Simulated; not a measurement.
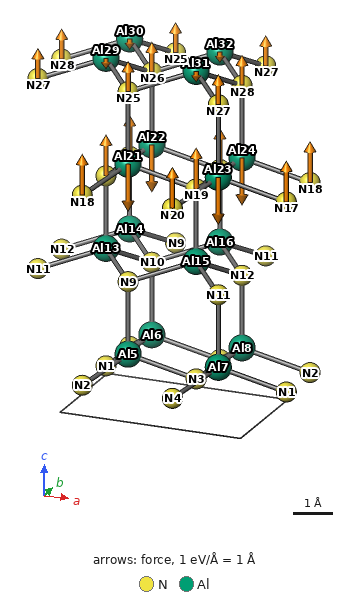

Starting geometry of a slab of composition AlN (cut from the P6_3mc phase) with the computed forces as orange arrows. The picture is a ball-and-stick view of the cell of the calculation, outlined in the plane, without the vacuum, seen slightly off an axis.

Case: clean slab, lower planes held. The slab is the (0 0 1) face of AlN. 16 atoms are held fixed.

All numbers below come from DFT PBE, scalar-relativistic, plane waves, PAW. (plane-wave cutoff 420 eV; k-point mesh 3 × 3 × 1; occupations gaussian; smearing width 0.05 eV; no spin polarisation; dipole correction; atoms relaxed in a fixed cell; force threshold 0.03 eV/Å; at most 70 steps)

### Is this structure relaxed? If not, where do the atoms go?

It isn't relaxed: the largest force vector, on Al atoms, is 1.27 eV/Å. The atoms end up moving mostly along the starting forces (cosine between the two patterns 0.93). The largest moves, 0.058 Å, are those of N17, N18, N19 and N20. N17 goes along the normal (+c). By element the largest moves are N 0.058 Å, Al 0.045 Å. The cell doesn't change. Some distances before and after: Al21–N25 1.915 → 1.996 Å, Al13–N17 1.915 → 1.973 Å, N17–Al21 1.902 → 1.873 Å, N25–Al29 1.902 → 1.879 Å. Bond angles that change, for instance: N18–Al24–N28 108.2° → 105.2°, Al15–N19–Al21 108.2° → 105.2°, Al23–N27–Al29 108.2° → 105.9°. After 4 geometry steps the energy has fallen by 0.309 eV per cell of the calculation. The largest force component goes from 1.3 to 0.0039 eV/Å. Cost: 51 s on 4 threads of Intel(R) Xeon(R) Platinum 8259CL CPU @ 2.50GHz (Skylake/Cascade Lake), with other jobs on the host, peak memory 1.4 GiB.
